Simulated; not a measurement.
```
CELL_PARAMETERS angstrom
5.99078 0.00000 0.00000
0.00000 5.99078 0.00000
0.00000 0.00000 4.81216
ATOMIC_POSITIONS crystal
Al 0.15946 0.34054 0.00000
Al 0.15946 0.65946 0.50000
Al 0.84054 0.34054 0.50000
Al 0.84054 0.65946 0.00000
Al 0.65946 0.84054 0.50000
Al 0.65946 0.15946 0.00000
Al 0.34054 0.84054 0.00000
Al 0.34054 0.15946 0.50000
Cu 0.00000 0.00000 0.75000
Cu 0.00000 0.00000 0.25000
Cu 0.50000 0.50000 0.25000
Cu 0.50000 0.50000 0.75000
```

Space group I4/mcm; a cell that goes back to a database of computed crystals (as listed there, or changed since), not necessarily the ambient phase; computed without spin polarisation.

Computed with an electronic-structure code, DFT r2SCAN, scalar-relativistic, plane waves, PAW.

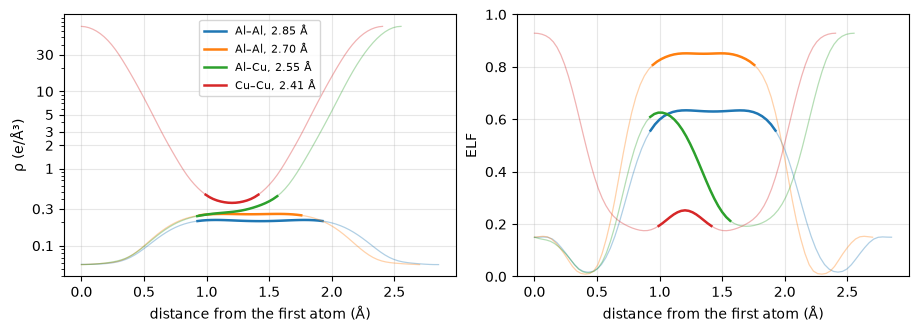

Al$_{2}$Cu. Valence charge density (pseudo) and electron localisation function along straight lines between neighbouring atoms. Thin, pale parts lie inside the atomic spheres.

The density is the valence pseudo-density of a PAW calculation; it isn't the true density close to the nuclei.

### Compare the contacts.

Al–Al (2.85 Å): the density is about 0.21 e/Å³ at the midpoint; the ELF peaks at about 0.65 between the atoms.
Al–Al (2.70 Å): the density is about 0.26 e/Å³ at the midpoint; the ELF peaks at about 0.85 between the atoms.
Al–Cu (2.55 Å): ρ at the midpoint is about 0.29 e/Å³; the ELF peaks at about 0.65 between the atoms.
Cu–Cu (2.41 Å): the density is about 0.36 e/Å³ at the midpoint; the ELF is about 0.25 at the midpoint; no localised pair shows between them.

Timing: a run of the r2SCAN single point behind this (12 atoms in its input) needed 2.4 min on one thread of Intel Xeon at 2.5 GHz (Skylake/Cascade Lake), with a peak memory of 0.99 GiB. Command: `dft run input.yaml --threads 1 --pin off --max-ram 2560MiB --backend cpu --events-out ev --progress --plain --runs-dir out`. The host was shared with other jobs. The program was a development build.
